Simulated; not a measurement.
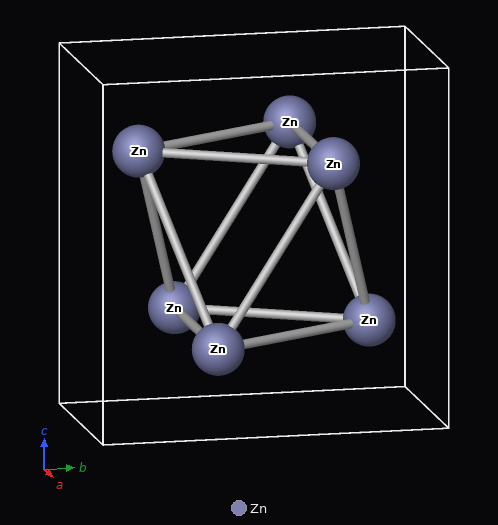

This ball-and-stick model is shown slightly off an axis. The frame is the conventional unit cell; atoms at its boundary are shown with their periodic copies.

Zn, space group Cmcm (No. 63), a = 2.66 Å, b = 4.75 Å, c = 4.95 Å, α = 90.00°, β = 90.00°, γ = 90.00°.

Run with an electronic-structure code, DFT PBEsol, scalar-relativistic, plane waves, PAW and these settings: a kinetic-energy cutoff of 420 eV, k-points about 0.13 Å⁻¹ apart, Gaussian smearing of 0.15 eV, no spin polarisation.

> Metal or not?

No gap: in this calculation bands cross the Fermi level.

> What pressure does the calculation give for this cell?

The computed pressure is -7.1 GPa (stretched: it would shrink). The stress isn't hydrostatic: its largest component is 9.1 GPa in size.

The structure comes from a structure as deposited in the Crystallography Open Database. The cell was then strained or its atoms displaced on purpose. It went into a calculation with the program.

At this level of theory the run's own cell isn't at rest (stretched, at -7 GPa), so its distances can differ from those at equilibrium, the more so the softer the solid.

Cost: the PBEsol single point behind this (2 atoms in its input) took 32 s (wall time) on one thread of Arm Neoverse V1, with a peak memory of 0.61 GiB. The command was `dft run input.yaml --threads 1 --pin off --max-ram 2560MiB --backend cpu --events-out ev --progress --plain --runs-dir out`. The host was shared, and the program was a development build.
